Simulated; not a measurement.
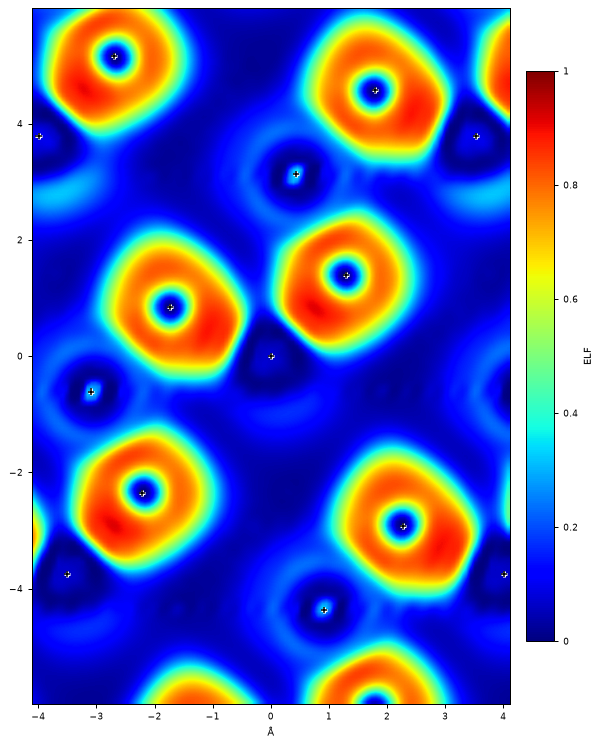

The ELF on a plane through atoms (crosses mark nuclei in the plane).

These are results of DFT PBE, scalar-relativistic, plane waves, PAW, not measurements.

Candidates:
A. ZnSnO3, a = 7.78 Å, b = 7.78 Å, c = 7.78 Å, α = 86.77°, β = 86.77°, γ = 86.77°. Space group R3c; a cell that goes back to a database of computed crystals (as listed there, or changed since), not necessarily the ambient phase.
B. Al9Ga9N17 (cell with a defect), a = 7.53 Å, b = 7.53 Å, c = 7.53 Å, α = 78.44°, β = 78.44°, γ = 78.44°. Spin-polarised.
C. ZnCd17Te18 (cell with a defect), a = 11.15 Å, b = 11.15 Å, c = 11.15 Å, α = 77.96°, β = 77.96°, γ = 77.96°. 

**Which system is this?**

Candidate B: Al9Ga9N17 on the (11̄0) plane of the calculation cell, which holds Al, Ga and N. Al–N (1.90 Å): the ELF peaks at about 0.90 between the atoms. Ga–N (1.94 Å): the ELF peaks at about 0.85 in the valence shell of N, 0.7 Å from its nucleus, and is about 0.45 at the midpoint.

Wall-clock times: PBE single point (40 atoms), 13 s; PBE relaxation (2 runs, 35 to 36 atoms), 65 s to 7.6 min each. They ran on 4 threads of Arm Neoverse V2. This isn't a like-for-like benchmark. The hosts were shared, and the program was a development build.
